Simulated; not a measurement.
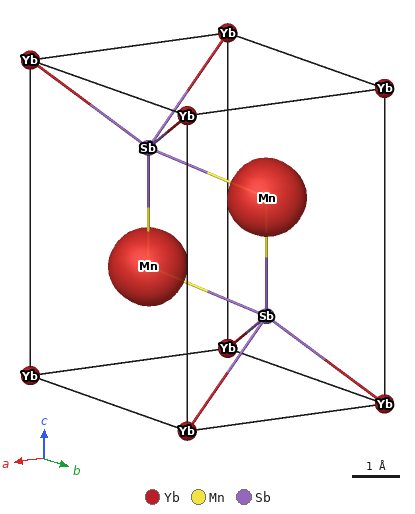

*YbMn2Sb2. Isosurface of the magnetisation density (up minus down) at +0.3 e/Å³ (red), seen at an oblique angle. Sticks mark near contacts.*

Space group P-3m1; the SCF solution may not be the lowest one; no Hubbard U on the f states and no spin–orbit coupling; the program warned that another magnetic order may lie lower; spin-polarised.

These are results of an electronic-structure code, DFT PBE, scalar-relativistic, plane waves, PAW, not measurements.

Core electrons are frozen (PAW), and the valence fields are smoothed inside the atomic spheres.

```cif
data_structure
_symmetry_space_group_name_H-M 'P 1'
_symmetry_Int_Tables_number 1
_cell_length_a 4.4610
_cell_length_b 4.4610
_cell_length_c 7.3839
_cell_angle_alpha 90.000
_cell_angle_beta 90.000
_cell_angle_gamma 120.000
_cell_volume 127.26
loop_
_atom_site_label
_atom_site_type_symbol
_atom_site_fract_x
_atom_site_fract_y
_atom_site_fract_z
_atom_site_occupancy
Yb1 Yb 0.00000 0.00000 0.00000 1
Mn1 Mn 0.33333 0.66667 0.62400 1
Mn2 Mn 0.66667 0.33333 0.37600 1
Sb1 Sb 0.33333 0.66667 0.24819 1
Sb2 Sb 0.66667 0.33333 0.75181 1
```

**Where is the spin, and how is it ordered?**

The largest spin moments sit on Mn: +4.0 μB (×2) in one cell of 5 atoms, with smaller moments on other sites: Yb (up to +0.05 μB): parallel moments (a ferromagnetic arrangement) in this solution. The cell of the calculation (5 atoms) carries 8.7 μB of net spin moment.

The PBE cell relaxation behind this (5 atoms in its input) took 13 s of wall time on 8 threads of Intel Xeon Platinum 8488C (Sapphire Rapids), with a peak memory of 1.1 GiB. The command was `dft run input.yaml --threads 8 --pin off --max-ram 14336MiB --backend cpu --events-out ev --progress --plain --runs-dir out`. The host was shared, so the time is rough. The program was a development build.
